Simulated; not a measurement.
System: Ni₁₂O (slab).

The calculation's input:

```
crystal:
  lattice:
    - [4.9764658027, 0.0, 0.0]
    - [0.0, 4.9764658027, 0.0]
    - [0.0, 0.0, 20.4094403098]
  atoms:
    - { symbol: Ni, position: [0.25, 0.25, 0.195987736], spin: 0.85 }
    - { symbol: Ni, position: [0.25, 0.75, 0.195987736], spin: 0.85 }
    - { symbol: Ni, position: [0.75, 0.25, 0.195987736], spin: 0.85 }
    - { symbol: Ni, position: [0.75, 0.75, 0.195987736], spin: 0.85 }
    - { symbol: Ni, position: [0.0, 0.0, 0.2795145679], spin: 0.76 }
    - { symbol: Ni, position: [0.0, 0.5, 0.2795145679], spin: 0.76 }
    - { symbol: Ni, position: [0.5, 0.0, 0.2795145679], spin: 0.76 }
    - { symbol: Ni, position: [0.5, 0.5, 0.2795145679], spin: 0.76 }
    - { symbol: Ni, position: [0.25, 0.25, 0.3630398579], spin: 0.85 }
    - { symbol: Ni, position: [0.25, 0.75, 0.3630398579], spin: 0.85 }
    - { symbol: Ni, position: [0.75, 0.25, 0.3630398579], spin: 0.85 }
    - { symbol: Ni, position: [0.75, 0.75, 0.3630398579], spin: 0.85 }
    - { symbol: O, position: [0.3333333333, 0.3333333333, 0.4419249216], spin: 2.0 }
basis:
  ecutwfc: 420
kpoints:
  mp_grid: { grid: [6, 6, 1] }
hamiltonian:
  xc: pbe
  pseudopotentials: { kind: paw, paw: { folder: soft_1 } }
scf:
  occupations: { method: gaussian, width: 0.1 }
output:
  forces: true
  eigenvalues: true
  populations: true
  write_density: true
  write_potential: true
  elf: true
  volumetric_format: npy
magnetization:
  spin_polarized: true
efield:
  axis: 3
  dipole_correction: true
  ramp_width: 0.04
```

Launched as:

```sh
dft run input.yaml --threads 8 --pin off --max-ram 22528MiB --backend cpu --events-out ev --progress --plain --runs-dir out
```

A point of a scan over the structure, not its minimum; not relaxed (largest force 1.5 eV/Å); the SCF solution may not be the lowest one; PAW files of the earlier set (soft_1); spin-polarised.

Computed with DFT PBE, scalar-relativistic, plane waves, PAW.

What can the converged valence pseudo-density, electron localisation function and spin density tell about the bonding?

Answer. Ni–O (1.71 Å): the density is about 1.2 e/Å³ at the midpoint; the ELF peaks at about 0.80 in the valence shell of O, 0.5 Å from its nucleus, and is about 0.30 at the midpoint (no localised pair shows between them).
The largest spin moments sit on Ni: +0.7 μB (×12); O: +0.4 μB in one cell of 13 atoms: parallel main moments (a ferromagnetic arrangement) in this solution. The cell of the calculation (13 atoms) carries 8.7 μB of net spin moment.

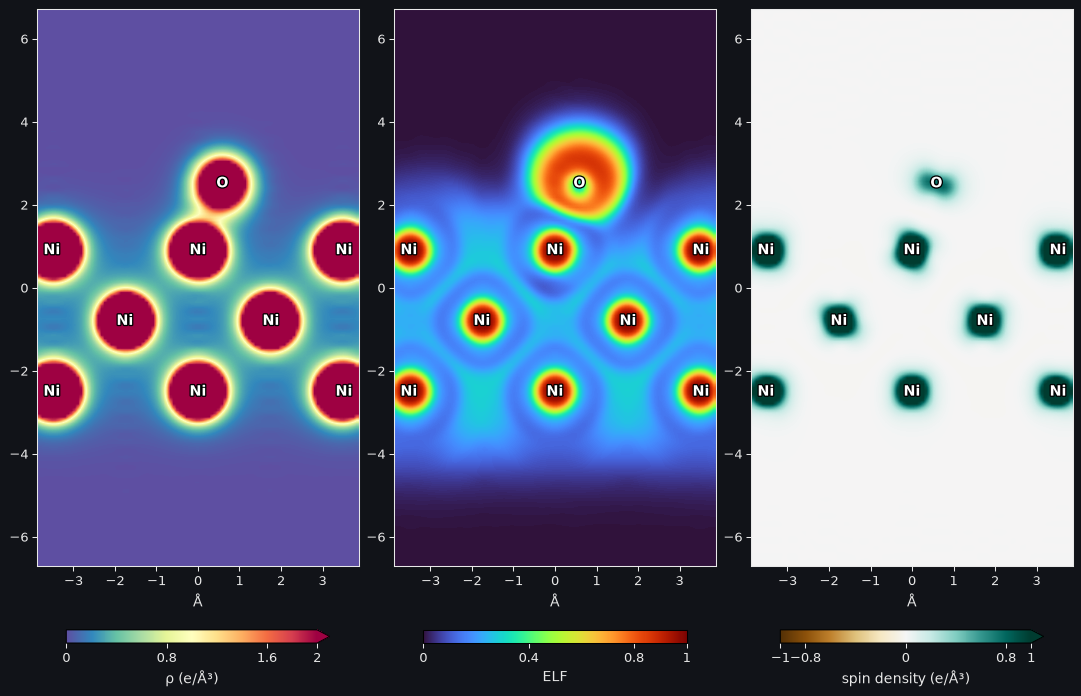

Computed valence pseudo-density, electron localisation function and spin density on the (11̄0) plane of the calculation cell, a cut from vacuum to vacuum, in this order. 

Core electrons are frozen (PAW), and the valence fields are smoothed inside the atomic spheres.

Run time: the PBE single point behind this (13 atoms in its input) took 1.9 min (wall time) on 8 threads of Arm Neoverse N1, with a peak memory of 3.3 GiB. The host was shared with other jobs. The program was a development build.
